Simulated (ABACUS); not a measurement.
# A series of single points on PrAg

System: PrAg (Pm-3m, 2 atoms in the cell).
Method: Kohn-Sham DFT of a periodic cell, PBE, PseudoDojo NC SR 0.4.1 PBE standard, lanthanides 3+ (f in core), spin-polarised (ABACUS 3.10.1).

The 7 runs differ only in the geometry, by an even scaling of the cell at fixed fractional positions. The structure derives from an entry of the Crystallography Open Database.

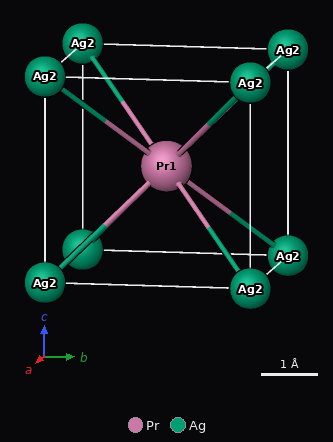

Figure 1. The structure of run 4 (ball-and-stick view of the cell of the calculation, seen slightly off an axis; atoms are numbered from 1 in the order of the input).

## Input file of run 4
```
INPUT_PARAMETERS
suffix              PrAg
calculation         scf
basis_type          pw
pseudo_dir          ./
symmetry            1
dft_functional      pbe
ecutwfc             82
pseudo_rcut         10
nspin               2
nbands              19
ks_solver           dav
smearing_method     fd
smearing_sigma      0.00367493
scf_thr             1e-08
scf_nmax            100
mixing_type         broyden
mixing_beta         0.4
cal_force           1
cal_stress          1
kpar                4
```

## File STRU of run 4
```
ATOMIC_SPECIES
Pr 140.9077 Pr.upf
Ag 107.8682 Ag.upf

LATTICE_CONSTANT
1.8897261246

LATTICE_VECTORS
3.7800000000 0.0000000000 0.0000000000
0.0000000000 3.7800000000 0.0000000000
0.0000000000 0.0000000000 3.7800000000

ATOMIC_POSITIONS
Direct

Pr
0.0
1
0.5000000000 0.5000000000 0.5000000000 1 1 1 mag 0

Ag
0.0
1
0.0000000000 0.0000000000 0.0000000000 1 1 1 mag 0
```

## File KPT of run 4
```
K_POINTS
0
Gamma
7 7 7 0 0 0
```

Command:
```bash
OMP_NUM_THREADS=1 mpirun -np 4 abacus > log
```

Run 3 differs from it as follows:
```diff
-3.7800000000 0.0000000000 0.0000000000
-0.0000000000 3.7800000000 0.0000000000
-0.0000000000 0.0000000000 3.7800000000
+3.7546301081 0.0000000000 0.0000000000
+0.0000000000 3.7546301081 0.0000000000
+0.0000000000 0.0000000000 3.7546301081
```

## Results, with one run withheld

```csv
run,volume per atom (Å³),"free energy per atom, from the lowest run given (meV)",pressure (GPa)
1,25.385,18.50,3.83
2,25.925,7.83,2.37
3,26.465,?,?
4,27.005,0.00,−0.11
5,27.545,1.96,−1.18
6,28.085,7.34,−2.13
7,28.625,15.77,−2.99
```

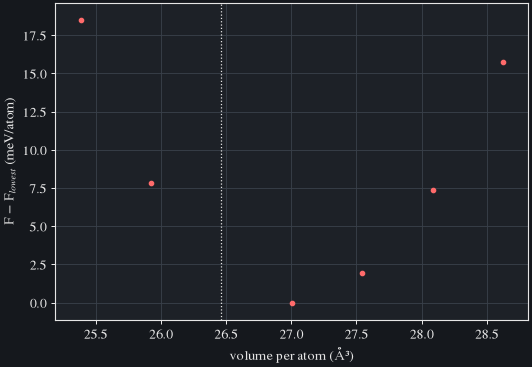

Figure 2. Free energy per atom of the runs given; the dotted line marks run 3.

Fit the runs given and predict run 3.

A cubic polynomial in V^(−2/3) (the Birch–Murnaghan form), fitted to the 6 runs given, misses them by at most 0.01 meV per atom. With x = V^(−2/3) − 0.11096 Å⁻², it reads F = 0.029921 − 331.18 x + 8.6142e+05 x² + 8.3647e+05 x³ (meV per atom). At run 3 it gives 1.82 meV per atom, and the run itself gives 1.81. The slope of the fit gives a pressure −dF/dV of 1.14 GPa there, and the run prints 1.07 GPa. The two needn't agree exactly: the fit is approximate, and the printed stress carries an error of its own. The fit has its minimum at 26.985 Å³ per atom, where V d²F/dV² gives 56.2 GPa: the bulk modulus at this level, since symmetry fixes the shape and the positions.

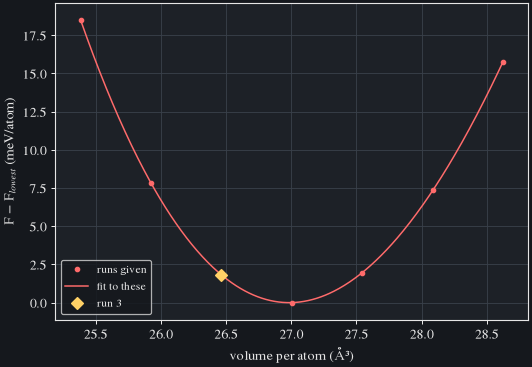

Figure 3. The fit and the withheld run.

## Some lines of the output (run 3)
```
[...]
 E_Fermi        0.9702611760         13.2010805412
 E_Fermi        0.9680245973         13.1706503279
 E_Fermi        0.9675523150         13.1642245973
 E_Fermi        0.9677790257         13.1673091551
 E_Fermi        0.9678163735         13.1678172974
 E_Fermi        0.9678252242         13.1679377171
 E_Fermi        0.9678228603         13.1679055552
 E_Fermi        0.9678221986         13.1678965525
 E_KS(sigma->0) -383.7717557522      -5221.4826096946
 E_Fermi        0.9678238906         13.1679195722
 final etot is -5221.493723 eV
 EFERMI = 13.167919572 eV
 TOTAL-PRESSURE: 10.652406 KBAR
 !FINAL_ETOT_IS -5221.4937230150599135 eV
```

Notes: Points of doubt noted for this run: f electrons in core.

Run times: 7 timed runs behind this (PBE equation of state; inputs of 2 atoms) took 7.7 to 8 s of wall time each (median 7.8 s), on 4 MPI ranks of AMD EPYC 9R45 (Zen 5). The hosts were shared with other jobs.
